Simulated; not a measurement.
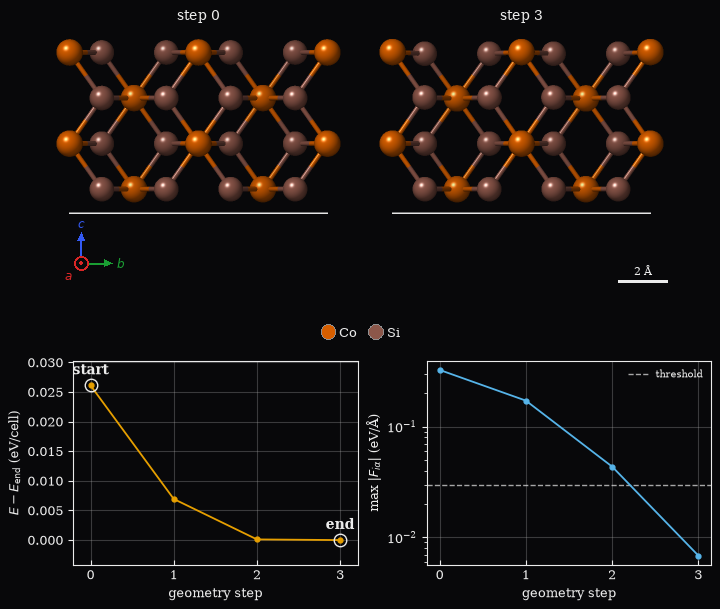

First and last geometry of a constrained relaxation of a slab of composition CoSi$_{2}$ (cut from the Fm-3m phase), with the history of the run. Style: ball-and-stick. Shown: the 1 × 2 repeat of the cell, outlined in the plane, without the vacuum, along the a axis.

Case: clean slab, lower half held. The slab is the (1 1 0) face of CoSi2. 6 atoms are held fixed.

The calculation used an electronic-structure code, DFT PBEsol, scalar-relativistic, plane waves, PAW.

Input file:
```yaml
crystal:
  lattice:
    - [3.7565103743, 0.0, 0.0]
    - [0.0, 5.3125079185, 0.0]
    - [0.0, 0.0, 22.6347655614]
  atoms:
    - { symbol: Co, position: [0.5, 0.5, 0.3755285195] }
    - { symbol: Si, position: [0.0, 0.75, 0.3755285195] }
    - { symbol: Si, position: [0.0, 0.25, 0.3755285195] }
    - { symbol: Co, position: [0.0, 0.0, 0.4585095065] }
    - { symbol: Si, position: [0.5, 0.25, 0.4585095065] }
    - { symbol: Si, position: [0.5, 0.75, 0.4585095065] }
    - { symbol: Co, position: [0.5, 0.5, 0.5414904935] }
    - { symbol: Si, position: [0.0, 0.75, 0.5414904935] }
    - { symbol: Si, position: [0.0, 0.25, 0.5414904935] }
    - { symbol: Co, position: [0.0, 0.0, 0.6244714805] }
    - { symbol: Si, position: [0.5, 0.25, 0.6244714805] }
    - { symbol: Si, position: [0.5, 0.75, 0.6244714805] }
basis:
  ecutwfc: 420
kpoints:
  mp_grid: { grid: [8, 6, 1] }
hamiltonian:
  xc: pbesol
scf:
  occupations: { method: gaussian, width: 0.1 }
output:
  forces: true
  eigenvalues: true
  write_density: true
  write_potential: true
  elf: true
  volumetric_format: npy
relax:
  adjacent_minimum: "off"
  f_tol: 0.03
  max_steps: 70
  constraints: [{ sites: [0, 1, 2, 3, 4, 5] }]
efield:
  axis: 3
  dipole_correction: true
  ramp_width: 0.04
```

Run as
```bash
dft run input.yaml --threads 2 --pin off --max-ram 5120MiB --backend cpu --events-out ev --progress --plain --runs-dir out
```

**What do the curves and the structures tell?**

It converged. The largest moves, 0.050 Å, are those of Si11 and Si12. Si11 goes along the normal (−c). By element the largest moves are Si 0.050 Å, Co 0.018 Å. The cell doesn't change. Some distances before and after: Co7–Si11 2.300 → 2.275 Å, Co4–Si8 2.300 → 2.314 Å, Si5–Co7 2.300 → 2.287 Å. Bond angles that change, for instance: Si11–Co10–Si12 180.0° → 176.6°. After 3 geometry steps the energy has fallen by 26.1 meV per cell of the calculation. Largest force component left free by the constraints: 0.32 eV/Å at the start, 0.0069 eV/Å at the end.

Time and hardware: a run of the PBEsol relaxation behind this (12 atoms in its input) took 1.9 min of wall time on 2 threads of Arm Neoverse V2, with a peak memory of 0.88 GiB. The host was shared, so the time is rough. The program was a development build.
